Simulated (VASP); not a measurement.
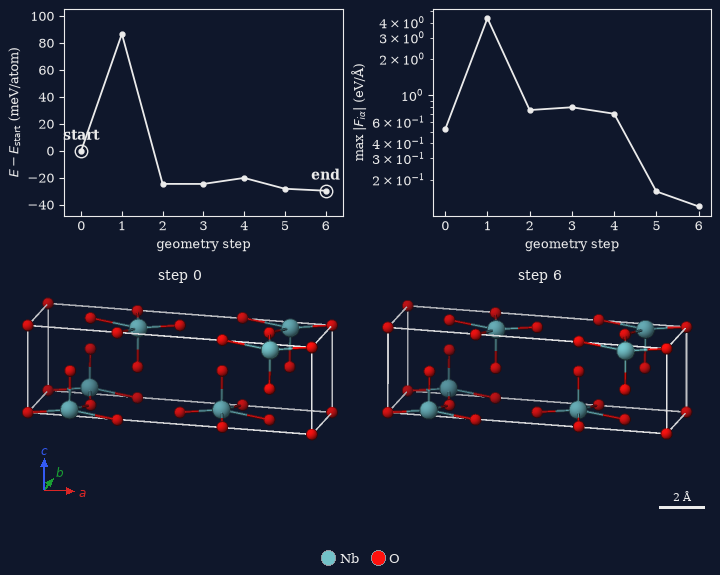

First and last geometry of a relaxation of a crystal of Nb2O5 (set up in C2/m), with the history of the run. Style: ball-and-stick. Shown: the conventional cell (2 times the calculation's cell), slightly off an axis. Lengths and directions refer to the drawn axes.

The run lets cell and atoms move.

The calculation used Kohn-Sham DFT of a periodic cell, LDA, VASP PAW LDA potentials, recommended in VASP 6.6.1.

Input file:
```
SYSTEM = Nb2O5
PREC     = Accurate       ! precision mode
ENCUT    = 600            ! plane-wave cutoff, eV
EDIFF    = 1E-7           ! SCF threshold, eV
ISMEAR   = 0              ! smearing method
SIGMA    = 0.02           ! smearing width, eV
LREAL    = .FALSE.        ! projectors in reciprocal space
LASPH    = .TRUE.         ! aspherical terms in the spheres
NELM     = 100            ! most SCF steps
ALGO     = Fast           ! electronic algorithm
ISIF     = 3              ! what is computed and relaxed
LWAVE    = .FALSE.        ! write WAVECAR
LCHARG   = .FALSE.        ! write CHGCAR
GGA      = CA             ! functional
IBRION   = 2              ! ionic algorithm
NSW      = 90             ! ionic steps
EDIFFG   = -0.005         ! ionic threshold
```

Command:
```bash
cat potpaw_LDA.64/Nb_sv/POTCAR potpaw_LDA.64/O/POTCAR > POTCAR
mpirun -np 1 vasp_std > vasp.out
```

Did the run converge, and what did it change?

Answer. The run was cut off at its time limit before it had confirmed the relaxation, so the last structure need not be the relaxed one. The largest moves relative to the cell, 0.019 Å, are those of Nb atoms. By element the largest moves are Nb 0.019 Å, O 0.012 Å. The volume changes by −5.9 %, with a 13.007 → 12.767 Å (−1.8 %), b 3.859 → 3.789 Å (−1.8 %), c 4.019 → 3.925 Å (−2.3 %), β 90.8° → 90.7°. Near-neighbour distances that change, for instance: Nb–O 2.221 → 2.139 Å, Nb–O 2.214 → 2.163 Å, Nb–O 2.010 → 1.970 Å, Nb–O 1.921 → 1.890 Å. The space group stays C2/m (No. 12). Over 6 geometry steps the energy falls by 29.6 meV per atom. Largest force component: 0.52 eV/Å at the start, 0.12 eV/Å at the end. Pressure: −10.74 GPa at the start and −0.03 GPa at the end. At step 1 the optimiser overshot: the energy rose above the start, and later steps came back. It ran on 1 thread of Intel(R) Xeon(R) 6975P-C (Granite Rapids) (shared host).

```csv
step,"E − E(0), meV/atom","largest force component, eV/Å","pressure, GPa","volume, Å³/atom"
0,0.00,0.5228,-10.74,14.406
1,86.80,4.3535,27.02,12.485
2,-24.51,0.7541,-1.18,13.756
3,-24.54,0.7955,-0.69,13.732
4,-20.07,0.7031,1.86,13.375
5,-28.12,0.1598,0.05,13.592
6,-29.58,0.1200,-0.03,13.561
```

The LDA cell relaxation behind this (7 atoms in its input) was stopped at its time limit after 2.3 h of wall time on one MPI rank of Intel Xeon 6975P-C (Granite Rapids). The machine was shared with other jobs, which can slow a run.
